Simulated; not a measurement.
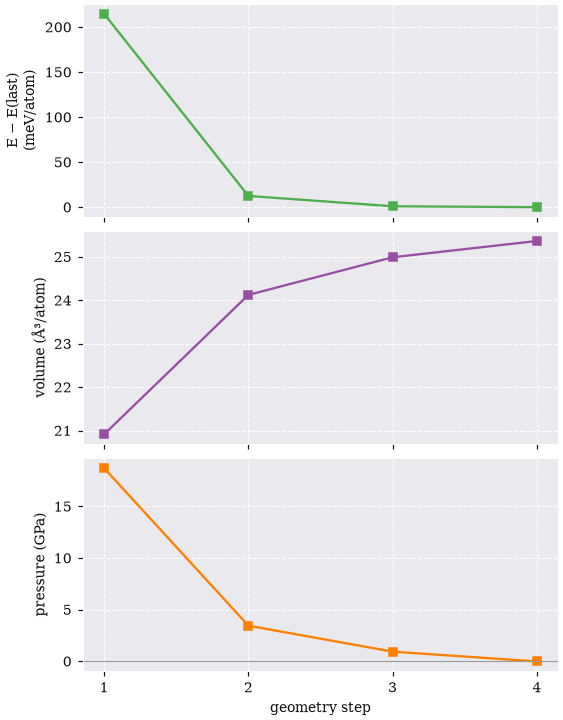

History of a geometry optimisation. HgS (F-43m, 2 atoms in the cell); DFT PBEsol, scalar-relativistic, plane waves, PAW; cutoff 420 eV, 6×6×6 k-mesh, Gaussian smearing of 0.1 eV. Atoms and cell relax. A closing SCF on a freshly chosen basis isn't drawn.

The optimisation met its thresholds at geometry 4, counting the start as the first. The energy fell by about 210 meV/atom from the first step to the last. All forces vanish by symmetry, so only the cell moves. The volume grows from 20.9 to 25.4 Å³ per atom (+21 %), as the pressure goes from 19 GPa to about 0 GPa.

The PBEsol cell relaxation behind this (2 atoms in its input) took 11 s of wall time on one thread (processor not recorded). The program was a development build.
